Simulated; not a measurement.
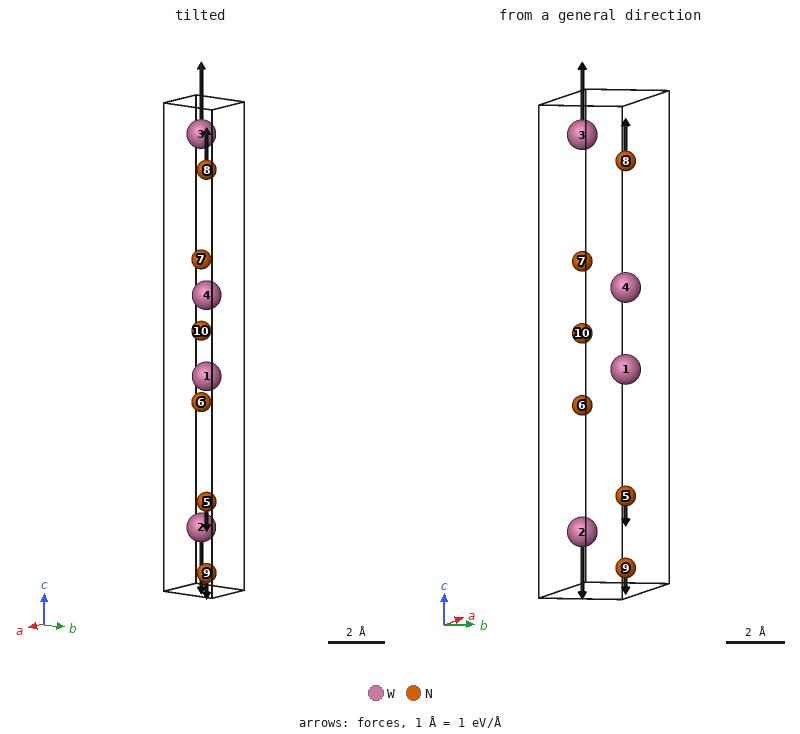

Spheres-only drawing of the structure, looking slightly off an axis and from a general direction. The edges of the simulation cell are marked. The arrows are the computed forces on the atoms.

System: W2N3. Theory: DFT PBE, scalar-relativistic, plane waves, PAW. Numerical settings: a cutoff energy of 420 eV, 15×15×3 k-mesh, Gaussian smearing of 0.15 eV, no spin polarisation.

Q: Would an optimiser stop at this geometry?

A: No. The atoms still feel forces of up to about 2.1 eV/Å, far above a usual threshold of 0.01 to 0.03 eV/Å.

It goes back to a structure listed in the Materials Project. The crystal was then opened or pressed together across a cut. It went into a calculation with the program.

Run time: the PBE single point behind this (10 atoms in its input) needed 13 s of wall time on 2 threads of virtual AMD Turin (Zen 5), with a peak memory of 0.63 GiB. The host was shared, so the time is rough. The program was a development build.
